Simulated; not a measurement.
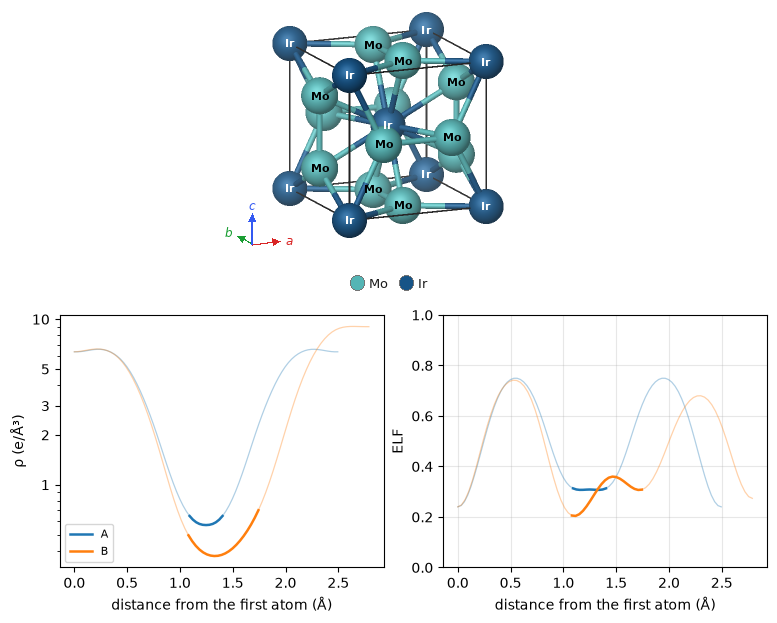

*Mo3Ir. Valence electron density and electron localisation function along straight lines between neighbouring atoms. Thin, pale parts lie inside the atomic spheres. The structure is drawn too.*

Space group Pm-3n; a structure taken from a database or generated by program, which may or may not match a known phase; computed without spin polarisation.

Method: DFT PBE, scalar-relativistic, plane waves, PAW.

In a PAW calculation such maps are meaningful between the atoms, not at the nuclei.

```cif
data_structure
_symmetry_space_group_name_H-M 'P 1'
_symmetry_Int_Tables_number 1
_cell_length_a 4.9897
_cell_length_b 4.9897
_cell_length_c 4.9897
_cell_angle_alpha 90.000
_cell_angle_beta 90.000
_cell_angle_gamma 90.000
_cell_volume 124.23
loop_
_atom_site_label
_atom_site_type_symbol
_atom_site_fract_x
_atom_site_fract_y
_atom_site_fract_z
_atom_site_occupancy
Mo1 Mo 0.50000 0.25000 0.00000 1
Mo2 Mo 0.50000 0.75000 0.00000 1
Mo3 Mo 0.25000 0.00000 0.50000 1
Mo4 Mo 0.75000 0.00000 0.50000 1
Mo5 Mo 0.00000 0.50000 0.25000 1
Mo6 Mo 0.00000 0.50000 0.75000 1
Ir1 Ir 0.50000 0.50000 0.50000 1
Ir2 Ir 0.00000 0.00000 0.00000 1
```

Which curve belongs to which contact (Mo–Ir and Mo–Mo)? The first atom named is at distance zero.

Answer. Curve A: Mo–Mo (2.49 Å): the density is about 0.57 e/Å³ at the midpoint; the ELF is about 0.30 at the midpoint. Curve B: Mo–Ir (2.79 Å): ρ is about 0.38 e/Å³ halfway; the ELF is about 0.35 at the midpoint.

Time and hardware: the PBE single point behind this (8 atoms in its input) took 94 s on one thread of Intel Xeon Platinum 8488C (Sapphire Rapids), with a peak memory of 0.76 GiB. Launch command: `dft run input.yaml --threads 1 --pin off --max-ram 2560MiB --backend cpu --events-out ev --progress --plain --runs-dir out`. The host was shared with other jobs. The program was a development build.
